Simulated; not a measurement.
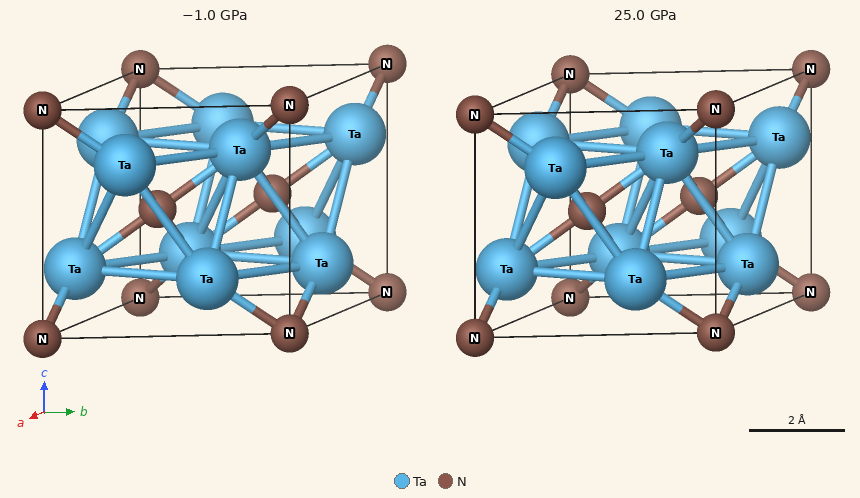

A crystal of Ta₂N (set up in P-31m), relaxed (cell and atoms) at several target pressures. The picture shows the first and the last member. The picture is a ball-and-stick view of the cell of the calculation, seen slightly off an axis.

Computed with an electronic-structure code: DFT PBEsol, scalar-relativistic, plane waves, PAW. (plane-wave cutoff 420 eV; k-point mesh 12 × 12 × 8; occupations gaussian; smearing width 0.1 eV; no spin polarisation; cell and atoms relaxed; force threshold 0.008 eV/Å)

```csv
pressure (GPa),volume (Å³/atom),a (Å),c (Å)
−1.0,13.141,5.270,4.917
0.0,13.099,5.264,4.913
1.0,13.054,5.257,4.908
4.0,12.930,5.241,4.893
12.0,?,?,?
25.0,12.200,5.136,4.806
```

Q: Fill in the missing row.

A: Murnaghan's form V = V₀(1 + B′P/B₀)^(−1/B′), with V₀ = 13.099 Å³ from the row at zero pressure, fits the other rows with B₀ = 300 GPa and B′ = 4.38 (largest miss 0.002 Å³). At 12.0 GPa it gives 13.099 × (1 + 4.38 × 12.0/300)^(−1/4.38) = 12.625 Å³ per atom. The calculation gives 12.628 Å³/atom (a = 5.198 Å, c = 4.857 Å). The estimate is 0.003 Å³/atom too low. From the first member to the last: Ta–Ta 3.044 → 2.963 Å, Ta–Ta 2.999 → 2.923 Å, N–Ta 2.136 → 2.084 Å.

The whole series:

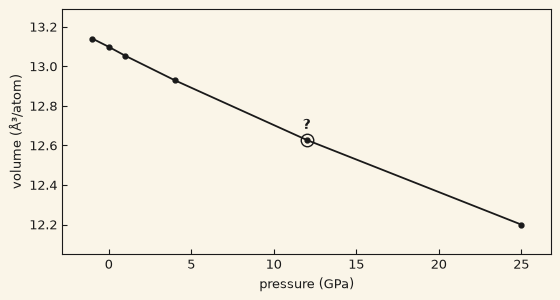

Whether another phase lies lower wasn't checked.

Cost: 6 of the runs behind this (inputs of 9 atoms) needed 95 s to 2.4 min of wall time each (median 1.9 min), on 2 threads of AMD EPYC 7R32 (Zen 2) or Arm Neoverse V2. Of these: PBEsol cell relaxation, 2.4 min. Launch command: `dft run input.yaml --threads 2 --pin off --max-ram 5120MiB --backend cpu --events-out ev --progress --plain --runs-dir out`. The hosts were shared, and the program was a development build.
